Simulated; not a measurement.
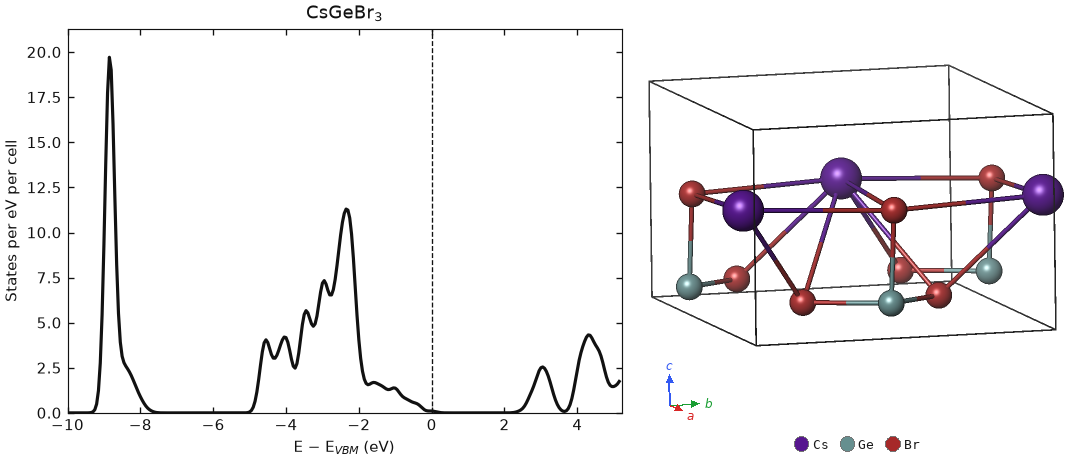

Describe the figure.

Density of states of CsGeBr₃, space group Cm, 5 atoms in the cell, biaxial (xy) strain +4.5%, beside the structure. Level of theory: DFT, HSE06, plane waves, PAW, no spin polarisation, 4×4×4 k mesh. Energies are counted from the top of the valence band. The curve is built from the levels of the k mesh with Gaussians 0.3 eV wide, which also blur the band edges.

There is a gap; over the k points computed it is 2.47 eV (direct among those points). The upper group of valence states starts about 4.7 eV under the valence-band top, with a gap beneath it; it holds about 18 electrons a cell. Within the window shown, the tallest peak of the filled states lies 8.8 eV under the valence-band top, at about 20 states per eV and cell.

The HSE06 single point behind this (5 atoms in its input) took 2.2 min (wall time) on 4 threads of AMD EPYC 9R45 (Zen 5). The host was shared, and the program was a development build.
